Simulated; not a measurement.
# Energy of Al2O3 along a shift of atoms along one path

System: Al2O3 (10 atoms in the cell).
Method: DFT r2SCAN, scalar-relativistic, plane waves, PAW, no spin polarisation.

The 7 runs differ only in the geometry, by a shift of atoms along one path in a fixed cell. The shift s is measured from run 4: O6 moves along the Cartesian direction (−1.00, 0.00, 0.00). The structure derives from a Materials Project entry.

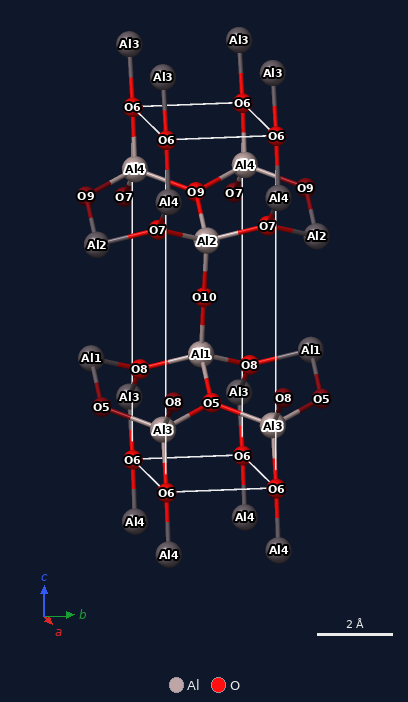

Figure 1. The structure of run 4 (ball-and-stick view of the cell of the calculation, set on other vectors, seen slightly off an axis; neighbours outside the cell are drawn fainter; atoms are numbered from 1 in the order of the input). An atom can appear more than once, as a periodic image.

### Input of run 4
```yaml
crystal:
  lattice:
    - [4.6289548234, 0.0, 0.0]
    - [0.0, 9.6087998631, 0.0]
    - [0.0, 0.0, 2.9954281823]
  atoms:
    - { symbol: Al, position: [0.4149577251, 0.3307998761, 0.5] }
    - { symbol: Al, position: [0.5850422749, 0.6692001239, 0.5] }
    - { symbol: Al, position: [0.9149577251, 0.1692001239, 0.0] }
    - { symbol: Al, position: [0.0850422749, 0.8307998761, 0.0] }
    - { symbol: O, position: [0.7326465181, 0.2226010545, 0.5] }
    - { symbol: O, position: [0.0216031488, 0.0, 0.0] }
    - { symbol: O, position: [0.7673534819, 0.7226010545, 0.0] }
    - { symbol: O, position: [0.2326465181, 0.2773989455, 0.0] }
    - { symbol: O, position: [0.2673534819, 0.7773989455, 0.5] }
    - { symbol: O, position: [0.5, 0.5, 0.5] }
basis:
  ecutwfc: 500
kpoints:
  mp_grid: { grid: [6, 4, 8] }
hamiltonian:
  xc: r2scan
scf:
  occupations: { method: gaussian, width: 0.05 }
output:
  forces: true
  stress: true
  eigenvalues: true
```

Command:
```bash
dft run input.yaml --threads 2 --pin off --max-ram 5120MiB --backend cpu --events-out ev --progress --plain --runs-dir out
```

Lattice vectors (Å) and fractional positions of run 4:
```
   4.628955    0.000000    0.000000
   0.000000    9.608800    0.000000
   0.000000    0.000000    2.995428
Al  0.414958  0.330800  0.500000
Al  0.585042  0.669200  0.500000
Al  0.914958  0.169200  0.000000
Al  0.085042  0.830800  0.000000
O   0.732647  0.222601  0.500000
O   0.021603  0.000000  0.000000
O   0.767353  0.722601  0.000000
O   0.232647  0.277399  0.000000
O   0.267353  0.777399  0.500000
O   0.500000  0.500000  0.500000
```

Run 2 differs from it as follows:
```diff
-    - { symbol: O, position: [0.0216031488, 0.0, 0.0] }
+    - { symbol: O, position: [0.0345650381, 0.0, 0.0] }
```

### Results, with one run withheld

```csv
run,shift s of O6 (Å),"free energy per atom, from the lowest run given (meV)",pressure (GPa),gap on the mesh (eV),force along the path (eV/Å)
1,−0.0800,8.54,−0.13,4.05,1.058
2,−0.0600,?,?,?,?
3,−0.0400,4.76,−0.08,4.08,0.829
4,0.0000,1.91,−0.04,4.10,0.596
5,0.0200,0.84,−0.02,4.11,0.478
6,0.0400,0.00,−0.01,4.12,0.359
7,0.2200,3.22,−0.06,4.09,−0.713
```

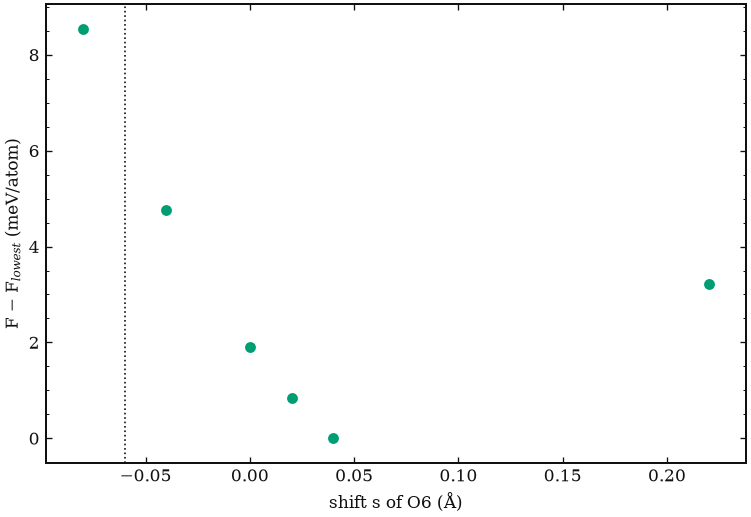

Figure 2. Free energy per atom of the runs given; the dotted line marks run 2.

Estimate the energy of run 2 from the others.

A cubic polynomial in the coordinate, fitted to the 6 runs given, misses them by under 0.01 meV per atom. With x = s − 0.0267, it reads F = 0.53137 − 43.816 x + 294.87 x² + 19.439 x³ (meV per atom). At run 2 it gives 6.53 meV per atom, and the run itself gives 6.54. The slope of the fit gives a force −dF/ds of 0.945 eV/Å along the path (summed over the atoms that move), and the printed forces give 0.944 eV/Å. The fit has its minimum at s = 0.1005 Å. The gap on the mesh lies between 4.05 eV (run 1) and 4.12 eV (run 6); run 2 has 4.07 eV. These are gaps of this functional on this mesh, which can miss the band edges; they aren't the measured gap.

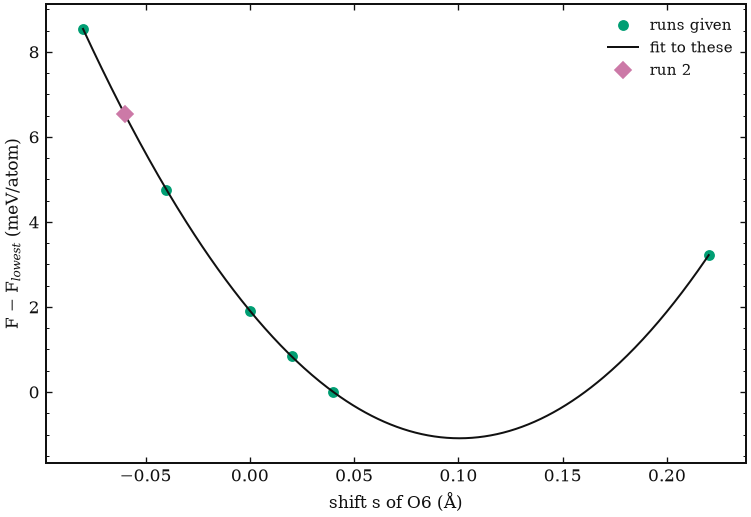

Figure 3. The fit and the withheld run.

### Output, shortened to warnings, some set-up lines, iterations and results (run 2)
```
Basis set: ecut = 500 eV, 3421 PW (Γ), exchange–correlation on 144×288×96 points (64 copies of the dense FFT grid, shifted against one another)
Symmetry: 2 space group operations
k-points: 70 of 192 (time reversal used)
Initial density: superposition of atomic densities (neutral atoms: chi_scale 0, normalization atom), corrected by the library's trained network
[...]
SCF iter   1: F=—  HF=-5588.924930 eV  |F-HF|=—  |Δ(HF+E_count)|=         —  Δρ=6.30e-3  dr2=5.65e-2  dr2_τ=6.23e-1  ethr=1.77e-3  ⟨swp⟩=6.7  Hψ=12221  notcnv=0  defer=27
SCF iter   2: F=—  HF=-5589.219045 eV  |F-HF|=—  |Δ(HF+E_count)|=   2.94e-1  Δρ=4.01e-3  dr2=1.32e-2  dr2_τ=1.66e-3  ethr=1.18e-4  ⟨swp⟩=3.0  Hψ=5564  notcnv=0  defer=218
SCF iter   3: F=—  HF=-5589.217299 eV  |F-HF|=—  |Δ(HF+E_count)|=   1.75e-3  Δρ=1.05e-3  dr2=1.61e-3  dr2_τ=2.15e-4  ethr=2.75e-5  ⟨swp⟩=2.9  Hψ=3827  notcnv=0  defer=148
SCF iter   4: F=—  HF=-5589.217061 eV  |F-HF|=—  |Δ(HF+E_count)|=   2.37e-4  Δρ=4.28e-4  dr2=1.90e-4  dr2_τ=3.42e-5  ethr=3.36e-6  ⟨swp⟩=2.0  Hψ=3562  notcnv=0  defer=148
SCF iter   5: F=—  HF=-5589.217041 eV  |F-HF|=—  |Δ(HF+E_count)|=   2.05e-5  Δρ=1.14e-4  dr2=2.48e-5  dr2_τ=1.61e-6  ethr=3.96e-7  ⟨swp⟩=2.0  Hψ=3522  notcnv=0  defer=148
SCF iter   6: F=—  HF=-5589.217049 eV  |F-HF|=—  |Δ(HF+E_count)|=   8.47e-6  Δρ=3.64e-5  dr2=2.36e-6  dr2_τ=1.03e-7  ethr=5.17e-8  ⟨swp⟩=2.3  Hψ=3548  notcnv=0  defer=148
SCF iter   7: F=—  HF=-5589.217050 eV  |F-HF|=—  |Δ(HF+E_count)|=   9.04e-7  Δρ=1.59e-5  dr2=3.59e-7  dr2_τ=1.53e-8  ethr=4.92e-9  ⟨swp⟩=2.0  Hψ=3816  notcnv=0  defer=148
SCF iter   8: F=-5589.217050 eV  HF=-5589.217050 eV  |F-HF|=2.38e-8  |Δ(HF+E_count)|=   2.38e-8  Δρ=6.15e-6  dr2=4.72e-8  dr2_τ=3.30e-9  ethr=2.08e-10  ⟨swp⟩=11.1  Hψ=10366  …
SCF 1 converged in 8 iterations: F = -5589.217050 eV  dr2 = 4.72e-8
SCF converged after 8 iterations
Free energy (F): -5589.217050 eV
Harris-Foulkes:  -5589.217050 eV  (|F-HF|=2.38e-8)
Internal energy: -5589.217050 eV  (E = F + TS)
E sigma→0 (E₀):  -5589.217050 eV
Fermi energy:    4.926552 eV
--- Per-component energies (eV) ---
  E_band       = -211.704682
  E_kinetic    = 1178.532221
  E_local      = -3011.218001  (includes V_loc(G=0)·N_el)
  E_nonlocal   = 322.548400
  E_hartree    = 1131.616829
  E_xc         = -594.597755
  E_vxc        = -771.095120  (∫ρ·V_xc dr)
  E_paw        = -2858.195058  (= ΣΔE_a)
  E_vpaw       = -242.297590  (= ΣTr[D̂ρ^β])
  E_aug_tail   = 0.006346  (compensation charges beyond the density's cutoff)
  E_vtau       = 48.576511  (kinetic-family band-sum trace: ∫τ·v_τ [+ j·A + Jᵃ·Aᵃ] dr)
  E_ewald      = -1757.477954
  E_core_change = -0.432078  (= ΣΔE_core)
  E_smearing   = -0.000000  (= −TS)
  E_closure    = 0.000000  (closes the sum)
  Σ components = -5589.217050   (vs F -5589.217050, Δ=0.00e0)
--- Forces (eV/Å), atoms counted from 1 ---
  atom   1  Al    -0.12773677     0.05155757     0.00000000
  atom   2  Al    -0.13283222     0.06519780     0.00000000
  atom   3  Al     0.59048788    -0.89653153    -0.00000000
  atom   4  Al     0.41547006    -0.84788265    -0.00000000
  atom   5  O      0.07212842    -0.24241069     0.00000000
  atom   6  O     -0.94444592     1.95316847     0.00000000
  atom   7  O      0.02004531     0.12496050    -0.00000000
  atom   8  O      0.01038309     0.12936625     0.00000000
  atom   9  O      0.05804415    -0.26598375    -0.00000000
  atom  10  O      0.03844739    -0.07145783    -0.00000000
  max |Σ_I F_I| component: 1.59e-5 eV/Å
--- Stress (GPa, compression-positive) ---
       -0.350136       0.367230       0.000000
        0.367055      -0.034282      -0.000000
        0.000000      -0.000000       0.069042
  P = ⅓ Tr σ = -0.1051 GPa (-1.051 kbar)
```

Cost: 7 timed runs behind this (r2SCAN single point; inputs of 10 atoms) took 32 to 35 s of wall time each (median 33 s), on 2 threads of Arm Neoverse V2. The hosts were shared with other jobs. The program was a development build.
